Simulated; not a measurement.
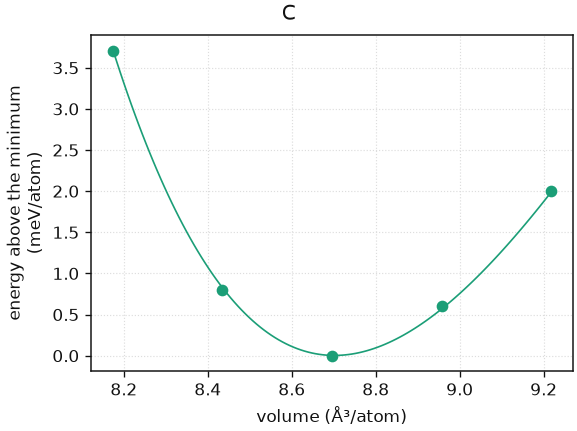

The picture above shows the energy above the minimum against volume for C, space group Fmmm (No. 69).

Cell as given: a = 3.971 Å, b = 3.575 Å, c = 2.444 Å, α = 80.15°, β = 62.51°, γ = 37.34°; 2 atoms.

Calculation: third-order Birch-Murnaghan fit to density functional energies at scaled volumes of the given relaxed cell, shape and atoms relaxed at each volume; energies count from the fitted minimum; plane waves with PAW datasets, Γ-centred k mesh. Level: LDA, no spin polarisation.

```json
{"setting": "wave cutoff", "value": "420 eV"}
{"setting": "k mesh", "value": "18×18×18"}
{"setting": "occupations", "value": "Gaussian"}
{"setting": "smearing width", "value": "0.02 eV"}
```

Q: What equilibrium volume and bulk modulus follow from the curve?

A: A third-order Birch–Murnaghan fit gives V0 = 8.70 Å³/atom, B0 = 27.9 GPa.

Note: a crossing between the sampled k points may be missed; pressure derivative unusual.

Run times: 5 of the runs behind this (inputs of 2 atoms) took 47 s to 3.6 min of wall time each (median 3 min), on one thread of AMD EPYC (Zen 3) or Intel Xeon Platinum 8488C (Sapphire Rapids). The hosts were shared with other jobs. The program was a development build.
